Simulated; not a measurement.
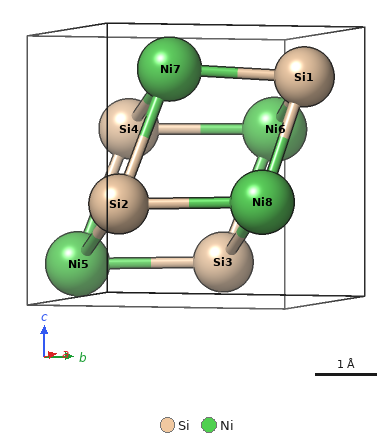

The structure (ball-and-stick view of the cell of the calculation, seen at an oblique angle; atoms are numbered from 1 in the order of the input). An atom can appear more than once, as a periodic image.

**Two runs on NiSi**

System: NiSi (R3, 8 atoms in the cell).
Method of run 1: DFT r2SCAN, scalar-relativistic, plane waves, PAW, no spin polarisation.

The structure derives from an entry of the Crystallography Open Database. Text and figures count atoms from 1; the logs count them from 0 in places.

## Input file, run 1
```yaml
crystal:
  lattice:
    - [4.4648149381, 0.0, 0.0]
    - [0.0, 4.4648149381, 0.0]
    - [0.0, 0.0, 4.4648149381]
  atoms:
    - { symbol: Si, position: [0.8210588277, 0.8210588277, 0.8210588277] }
    - { symbol: Si, position: [0.6530789461, 0.1530789461, 0.3469210539] }
    - { symbol: Si, position: [0.3469210539, 0.6530789461, 0.1530789461] }
    - { symbol: Si, position: [0.1530789461, 0.3469210539, 0.6530789461] }
    - { symbol: Ni, position: [0.1487251961, 0.1487251961, 0.1487251961] }
    - { symbol: Ni, position: [0.3512748039, 0.8512748039, 0.6487251961] }
    - { symbol: Ni, position: [0.6487251961, 0.3512748039, 0.8512748039] }
    - { symbol: Ni, position: [0.8512748039, 0.6487251961, 0.3512748039] }
basis:
  ecutwfc: 500
kpoints:
  mp_grid: { grid: [10, 10, 10] }
hamiltonian:
  xc: r2scan
scf:
  occupations: { method: gaussian, width: 0.15 }
output:
  forces: true
  stress: true
  eigenvalues: true
```

Command:
```bash
dft run input.yaml --threads 2 --pin off --max-ram 5120MiB --backend cpu --events-out ev --progress --plain --runs-dir out
```

Hardware: 2 threads of Intel Xeon (Granite Rapids), 32 GiB of memory available, shared host.

## Output, shortened to warnings, some set-up lines, iterations and results (run 1)
```
Basis set: ecut = 500 eV, 2301 PW (Γ), exchange–correlation on 144×144×144 points (64 copies of the dense FFT grid, shifted against one another)
Symmetry: 3 space group operations
k-points: 172 of 1000 (time reversal used)
Initial density: superposition of atomic densities (neutral atoms: chi_scale 0, normalization atom), corrected by the library's trained network
[...]
SCF iter   1: F=—  HF=-25939.895605 eV  |F-HF|=—  |Δ(HF+E_count)|=         —  Δρ=2.92e-2  dr2=6.12e-1  dr2_τ=2.47e-1  ethr=1.77e-3  ⟨swp⟩=7.3  Hψ=36332  notcnv=0
SCF iter   2: F=—  HF=-25940.180466 eV  |F-HF|=—  |Δ(HF+E_count)|=   2.85e-1  Δρ=1.98e-2  dr2=1.72e-1  dr2_τ=3.39e-3  ethr=6.95e-4  ⟨swp⟩=2.2  Hψ=16402  notcnv=0  defer=373
SCF iter   3: F=—  HF=-25940.142601 eV  |F-HF|=—  |Δ(HF+E_count)|=   3.79e-2  Δρ=8.30e-3  dr2=5.34e-2  dr2_τ=1.30e-4  ethr=1.96e-4  ⟨swp⟩=2.7  Hψ=17226  notcnv=0  defer=373
SCF iter   4: F=—  HF=-25940.136064 eV  |F-HF|=—  |Δ(HF+E_count)|=   6.54e-3  Δρ=4.60e-3  dr2=1.37e-2  dr2_τ=7.77e-5  ethr=6.07e-5  ⟨swp⟩=2.0  Hψ=12219  notcnv=0  defer=373
SCF iter   5: F=—  HF=-25940.135148 eV  |F-HF|=—  |Δ(HF+E_count)|=   9.16e-4  Δρ=2.80e-3  dr2=4.03e-3  dr2_τ=1.19e-5  ethr=1.56e-5  ⟨swp⟩=1.6  Hψ=10734  notcnv=0  defer=373
SCF iter   6: F=—  HF=-25940.135132 eV  |F-HF|=—  |Δ(HF+E_count)|=   1.60e-5  Δρ=8.04e-4  dr2=4.16e-4  dr2_τ=1.35e-5  ethr=4.58e-6  ⟨swp⟩=2.8  Hψ=13465  notcnv=0  defer=373
SCF iter   7: F=—  HF=-25940.135073 eV  |F-HF|=—  |Δ(HF+E_count)|=   5.90e-5  Δρ=4.04e-4  dr2=8.25e-5  dr2_τ=3.99e-7  ethr=4.73e-7  ⟨swp⟩=2.0  Hψ=12732  notcnv=0  defer=373
SCF iter   8: F=—  HF=-25940.135095 eV  |F-HF|=—  |Δ(HF+E_count)|=   2.18e-5  Δρ=1.10e-4  dr2=5.61e-6  dr2_τ=5.18e-8  ethr=9.38e-8  ⟨swp⟩=2.1  Hψ=15141  notcnv=0  defer=373
SCF iter   9: F=—  HF=-25940.135095 eV  |F-HF|=—  |Δ(HF+E_count)|=   8.38e-7  Δρ=2.64e-5  dr2=4.62e-7  dr2_τ=3.58e-9  ethr=6.38e-9  ⟨swp⟩=2.6  Hψ=14999  notcnv=0  defer=373
SCF iter  10: F=-25940.135095 eV  HF=-25940.135095 eV  |F-HF|=1.20e-8  |Δ(HF+E_count)|=   3.93e-8  Δρ=5.51e-6  dr2=2.45e-8  dr2_τ=3.85e-10  ethr=1.14e-10  ⟨swp⟩=10.4  …
SCF 1 converged in 10 iterations: F = -25940.135095 eV  dr2 = 2.45e-8
SCF converged after 10 iterations
Free energy (F): -25940.135095 eV
Harris-Foulkes:  -25940.135095 eV  (|F-HF|=1.20e-8)
Internal energy: -25940.107903 eV  (E = F + TS)
E sigma→0 (E₀):  -25940.121499 eV
Entropy (-TS):   -0.027193 eV (-3.399 meV/atom)
Fermi energy:    16.950376 eV
--- Per-component energies (eV) ---
  E_band       = -1250.170982
  E_kinetic    = 1319.558748
  E_local      = -17232.295041  (includes V_loc(G=0)·N_el)
  E_nonlocal   = 2664.171271
  E_hartree    = 7455.232924
  E_xc         = -531.801228
  E_vxc        = -685.467473  (∫ρ·V_xc dr)
  E_paw        = -8664.540044  (= ΣΔE_a)
  E_vpaw       = -2271.467060  (= ΣTr[D̂ρ^β])
  E_aug_tail   = 0.000945  (compensation charges beyond the density's cutoff)
  E_vtau       = 44.853923  (kinetic-family band-sum trace: ∫τ·v_τ [+ j·A + Jᵃ·Aᵃ] dr)
  E_ewald      = -10948.929473
  E_core_change = -1.506006  (= ΣΔE_core)
  E_smearing   = -0.027193  (= −TS)
  E_closure    = 0.000000  (closes the sum)
  Σ components = -25940.135095   (vs F -25940.135095, Δ=0.00e0)
--- Forces (eV/Å), atoms counted from 1 ---
  atom   1  Si     1.41923442     1.41923442     1.41923442
  atom   2  Si     0.03564027    -0.10894276    -0.17480647
  atom   3  Si    -0.17480647     0.03564027    -0.10894276
  atom   4  Si    -0.10894276    -0.17480647     0.03564027
  atom   5  Ni    -0.27080122    -0.27080122    -0.27080122
  atom   6  Ni    -0.69866635     0.02779737    -0.22944879
  atom   7  Ni    -0.22944879    -0.69866635     0.02779737
  atom   8  Ni     0.02779737    -0.22944879    -0.69866635
  max |Σ_I F_I| component: 6.48e-6 eV/Å
--- Stress (GPa, compression-positive) ---
        1.634626      -0.233801      -0.233801
       -0.233801       1.634626      -0.233801
       -0.233801      -0.233801       1.634626
  P = ⅓ Tr σ = 1.6346 GPa (16.346 kbar)
```

The input of run 2 differs as follows (lines with − go, lines with + come):
```diff
-    - { symbol: Si, position: [0.8210588277, 0.8210588277, 0.8210588277] }
+    - { symbol: Si, position: [0.8275243843, 0.8275243843, 0.8275243843] }
```

How does run 2 compare with run 1?

With the same functional and potentials, run 2 lies 13.4 meV per atom lower. The pressure goes from 1.63 to 0.94 GPa. The largest force goes from 2.458 to 1.840 eV/Å. The number of SCF iterations is the same.

## Output, shortened to warnings, some set-up lines, iterations and results (run 2)
```
Basis set: ecut = 500 eV, 2301 PW (Γ), exchange–correlation on 144×144×144 points (64 copies of the dense FFT grid, shifted against one another)
Symmetry: 3 space group operations
k-points: 172 of 1000 (time reversal used)
Initial density: superposition of atomic densities (neutral atoms: chi_scale 0, normalization atom), corrected by the library's trained network
[...]
SCF iter   1: F=—  HF=-25940.001423 eV  |F-HF|=—  |Δ(HF+E_count)|=         —  Δρ=2.88e-2  dr2=5.96e-1  dr2_τ=2.45e-1  ethr=1.77e-3  ⟨swp⟩=7.3  Hψ=36329  notcnv=0
SCF iter   2: F=—  HF=-25940.286550 eV  |F-HF|=—  |Δ(HF+E_count)|=   2.85e-1  Δρ=1.95e-2  dr2=1.67e-1  dr2_τ=3.29e-3  ethr=6.78e-4  ⟨swp⟩=2.2  Hψ=16415  notcnv=0  defer=370
SCF iter   3: F=—  HF=-25940.249927 eV  |F-HF|=—  |Δ(HF+E_count)|=   3.66e-2  Δρ=8.28e-3  dr2=5.30e-2  dr2_τ=1.29e-4  ethr=1.90e-4  ⟨swp⟩=2.6  Hψ=17220  notcnv=0  defer=370
SCF iter   4: F=—  HF=-25940.243474 eV  |F-HF|=—  |Δ(HF+E_count)|=   6.45e-3  Δρ=4.50e-3  dr2=1.31e-2  dr2_τ=7.69e-5  ethr=6.02e-5  ⟨swp⟩=2.1  Hψ=12440  notcnv=0  defer=370
SCF iter   5: F=—  HF=-25940.242610 eV  |F-HF|=—  |Δ(HF+E_count)|=   8.64e-4  Δρ=2.83e-3  dr2=4.17e-3  dr2_τ=1.21e-5  ethr=1.49e-5  ⟨swp⟩=1.6  Hψ=11296  notcnv=0  defer=370
SCF iter   6: F=—  HF=-25940.242561 eV  |F-HF|=—  |Δ(HF+E_count)|=   4.88e-5  Δρ=8.32e-4  dr2=4.41e-4  dr2_τ=1.31e-5  ethr=4.74e-6  ⟨swp⟩=2.5  Hψ=13012  notcnv=0  defer=370
SCF iter   7: F=—  HF=-25940.242498 eV  |F-HF|=—  |Δ(HF+E_count)|=   6.29e-5  Δρ=3.92e-4  dr2=7.97e-5  dr2_τ=3.79e-7  ethr=5.01e-7  ⟨swp⟩=2.0  Hψ=12698  notcnv=0  defer=370
SCF iter   8: F=—  HF=-25940.242513 eV  |F-HF|=—  |Δ(HF+E_count)|=   1.53e-5  Δρ=1.10e-4  dr2=5.61e-6  dr2_τ=5.17e-8  ethr=9.06e-8  ⟨swp⟩=2.1  Hψ=14931  notcnv=0  defer=370
SCF iter   9: F=—  HF=-25940.242514 eV  |F-HF|=—  |Δ(HF+E_count)|=   7.20e-7  Δρ=2.65e-5  dr2=4.61e-7  dr2_τ=3.74e-9  ethr=6.38e-9  ⟨swp⟩=2.7  Hψ=15083  notcnv=0  defer=370
SCF iter  10: F=-25940.242514 eV  HF=-25940.242514 eV  |F-HF|=1.14e-8  |Δ(HF+E_count)|=   3.96e-8  Δρ=5.49e-6  dr2=2.39e-8  dr2_τ=4.25e-10  ethr=1.14e-10  ⟨swp⟩=10.4  …
SCF 1 converged in 10 iterations: F = -25940.242514 eV  dr2 = 2.39e-8
SCF converged after 10 iterations
Free energy (F): -25940.242514 eV
Harris-Foulkes:  -25940.242514 eV  (|F-HF|=1.14e-8)
Internal energy: -25940.215265 eV  (E = F + TS)
E sigma→0 (E₀):  -25940.228889 eV
Entropy (-TS):   -0.027249 eV (-3.406 meV/atom)
Fermi energy:    16.956631 eV
--- Per-component energies (eV) ---
  E_band       = -1249.428262
  E_kinetic    = 1319.176351
  E_local      = -17225.628413  (includes V_loc(G=0)·N_el)
  E_nonlocal   = 2663.972929
  E_hartree    = 7452.453551
  E_xc         = -531.684682
  E_vxc        = -685.282413  (∫ρ·V_xc dr)
  E_paw        = -8664.492724  (= ΣΔE_a)
  E_vpaw       = -2271.406003  (= ΣTr[D̂ρ^β])
  E_aug_tail   = 0.000953  (compensation charges beyond the density's cutoff)
  E_vtau       = 44.824894  (kinetic-family band-sum trace: ∫τ·v_τ [+ j·A + Jᵃ·Aᵃ] dr)
  E_ewald      = -10952.507223
  E_core_change = -1.506006  (= ΣΔE_core)
  E_smearing   = -0.027249  (= −TS)
  E_closure    = 0.000000  (closes the sum)
  Σ components = -25940.242514   (vs F -25940.242514, Δ=0.00e0)
--- Forces (eV/Å), atoms counted from 1 ---
  atom   1  Si     1.06246640     1.06246640     1.06246640
  atom   2  Si     0.02683566    -0.08364229    -0.13520784
  atom   3  Si    -0.13520784     0.02683566    -0.08364229
  atom   4  Si    -0.08364229    -0.13520784     0.02683566
  atom   5  Ni    -0.23394057    -0.23394057    -0.23394057
  atom   6  Ni    -0.48758626     0.01221411    -0.16113470
  atom   7  Ni    -0.16113470    -0.48758626     0.01221411
  atom   8  Ni     0.01221411    -0.16113470    -0.48758626
  max |Σ_I F_I| component: 4.52e-6 eV/Å
--- Stress (GPa, compression-positive) ---
        0.940325      -0.226200      -0.226200
       -0.226200       0.940325      -0.226200
       -0.226200      -0.226200       0.940325
  P = ⅓ Tr σ = 0.9403 GPa (9.403 kbar)
```

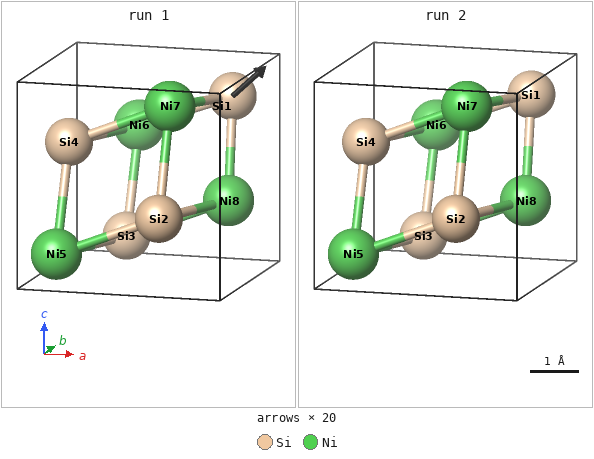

The two input geometries at one scale (ball-and-stick view of the cell of the calculation, seen slightly off an axis). The black arrows on the first give the shifts of the atoms relative to the cell, magnified 20 times. Si1 moves most: 0.050 Å. Ni stays in place. The cell stays as it was. Among the contacts that change: Si1–Ni5 2.534 → 2.484 Å, Si1–Ni6 2.238 → 2.274 Å.

## The two runs side by side

```csv
quantity,run 1,run 2
outcome,converged,converged
free energy per atom (eV),−3242.5169,−3242.5303
"energy per atom, smearing taken to zero (eV)",−3242.5152,−3242.5286
gap on the mesh (eV),0.00,0.00
pressure (GPa),1.63,0.94
largest force (eV/Å),2.458,1.840
SCF iterations,10,10
irreducible k-points,172,172
plane waves at Γ,2301,2301
wall time (shared host),53 s,60 s
```

For both runs: The run has no spin polarisation, so a magnetic state may lie lower.
